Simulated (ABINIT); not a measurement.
# ZnCo₃C: what the fields show

Input file:

```
# Pseudopotentials
pp_dirpath "./"
pseudos "Zn.GGA_PBE-JTH.xml, Co.GGA_PBE-JTH.xml, C.GGA_PBE-JTH.xml"

# Structure
acell 3.72695436 3.72695436 3.72695436 Angstrom
rprim
     1.0000000000     0.0000000000     0.0000000000
     0.0000000000     1.0000000000     0.0000000000
     0.0000000000     0.0000000000     1.0000000000
ntypat 3
znucl 30 27 6
natom 5
typat 1 2 2 2 3
xcart
     0.0000000000     0.0000000000     0.0000000000
     1.8634771800     0.0000000000     1.8634771800
     1.8634771800     1.8634771800     0.0000000000
     0.0000000000     1.8634771800     1.8634771800
     1.8634771800     1.8634771800     1.8634771800 Angstrom

# Plane-wave basis
ecut 26.0
pawecutdg 48.0

# k points
kptopt 1
ngkpt 7 7 7
nshiftk 1
shiftk 0.0 0.0 0.0

# Exchange and correlation
ixc 11

# Bands and occupations
nband 42
occopt 3
tsmear 0.00183747

# Spin
nsppol 2
spinat
     0.0000000000     0.0000000000     0.0000000000
     0.0000000000     0.0000000000     2.0000000000
     0.0000000000     0.0000000000     2.0000000000
     0.0000000000     0.0000000000     2.0000000000
     0.0000000000     0.0000000000     0.0000000000

# SCF cycle
nstep 100
tolvrs 1.0e-9

# Output
iomode 3
prtwf 0
prteig 0
prtebands 0
prtden 1
prtvha 1
prtvclmb 1
prtpot 1
```

Command:

```sh
abinit run.abi > log 2>&1
```

Below, planes, directions and counts refer to the conventional cell (a = 3.73 Å, b = 3.73 Å, c = 3.73 Å, α = 90.00°, β = 90.00°, γ = 90.00°).

Space group Pm-3m; a cell that goes back to a database of computed crystals (as listed there, or changed since), not necessarily the ambient phase; spin-polarised.

Theory: ABINIT, Kohn-Sham DFT of a periodic cell, PBE, JTH PAW PBE v2.0.

In a PAW calculation such maps are meaningful between the atoms, not at the nuclei.

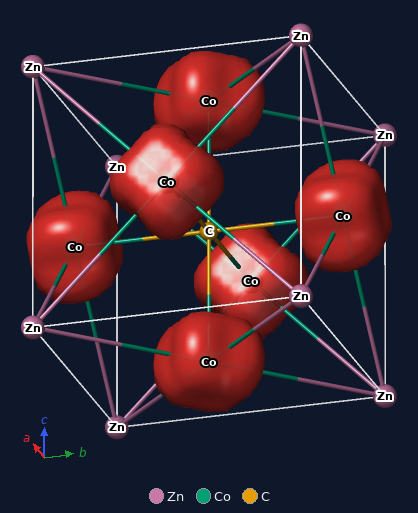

Figure 1. Isosurface of the magnetisation density (up minus down) at +0.08 e/Å³ (red), seen at an oblique angle. Sticks mark near contacts.

### Which atoms carry the moments, and with what signs?

The largest spin moments sit on Co: +0.4 μB (×3) in one cell of 5 atoms: parallel moments (a ferromagnetic arrangement) in this solution. The cell of the calculation (5 atoms) carries 1.1 μB of net spin moment.

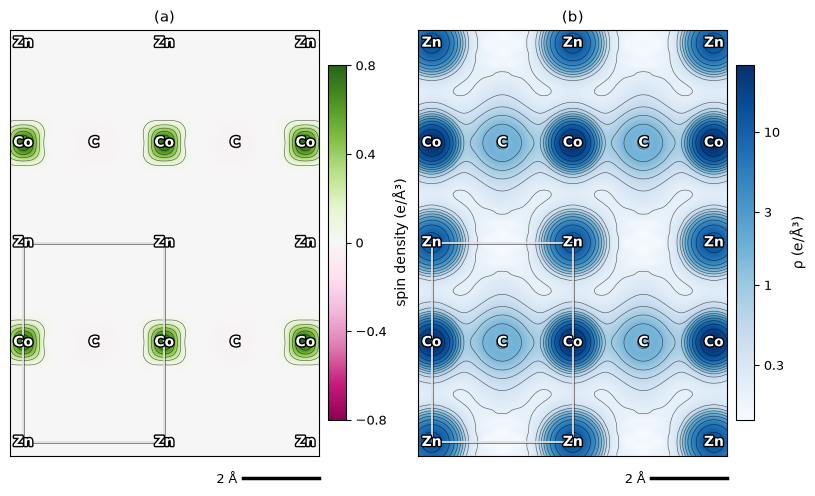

Figure 2. (a) spin density (up minus down); (b) valence pseudo-density on the (011̄) plane of the conventional cell.

### What do the fields say about this system?

- Atoms in the plane: Zn, Co and C.
- Co–C (1.86 Å): ρ at the midpoint is about 0.83 e/Å³.
- Zn–Co (2.64 Å): the density is about 0.25 e/Å³ at the midpoint.
- Between the atoms the lowest density in this plane is 0.13 e/Å³.

Time and hardware: the PBE single point behind this (5 atoms in its input) needed 5.8 min of wall time on one thread of Arm Neoverse V1. The host was shared, so the time is rough.
